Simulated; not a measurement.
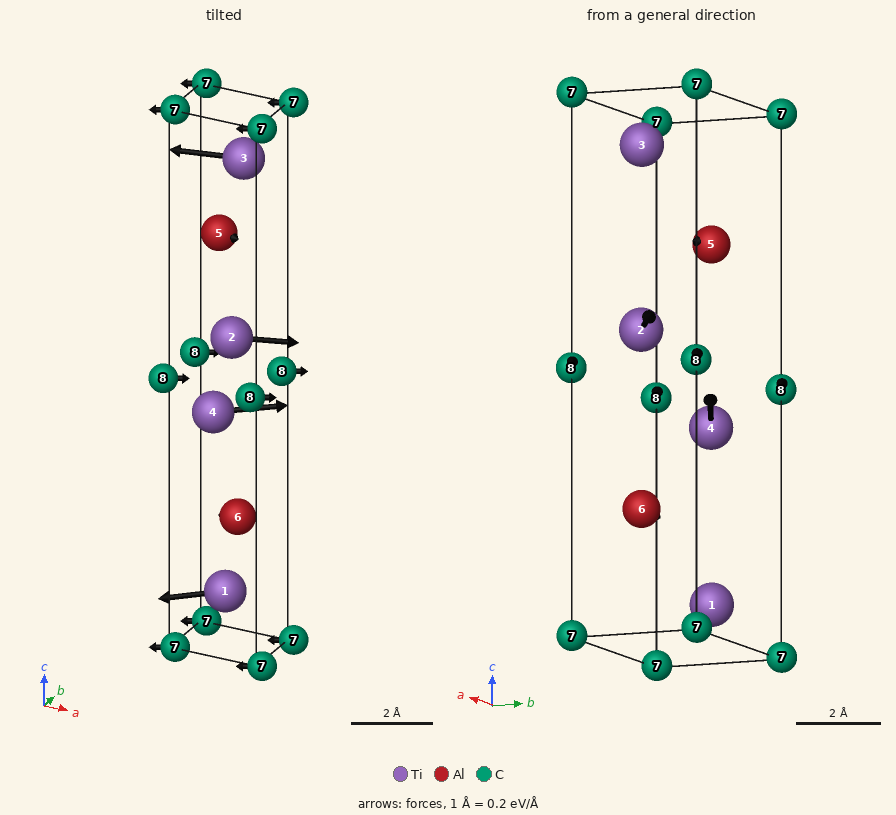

This spheres-only model is shown slightly off an axis and from a general direction. One simulation cell is outlined, and atoms on its boundary appear in each equivalent place. The arrows are the computed forces on the atoms.

System: Ti$_{2}$AlC. Run with an electronic-structure code, DFT r2SCAN, scalar-relativistic, plane waves, PAW and these settings: 500 eV cutoff, k-point mesh 12×12×4, Gaussian smearing of 0.15 eV, no spin polarisation.

Q: Are the forces small enough to call this converged?

A: No. The atoms still feel forces of up to about 0.28 eV/Å, far above a usual threshold of 0.01 to 0.03 eV/Å.

Origin of the cell: a structure listed in the Materials Project. The cell was then strained or its atoms displaced on purpose. A calculation with the program used it as input.

Cost: the r2SCAN single point behind this (8 atoms in its input) took 93 s of wall time on 2 threads of AMD EPYC 7R43 (Zen 3), with a peak memory of 1.2 GiB. The host was shared, and the program was a development build.
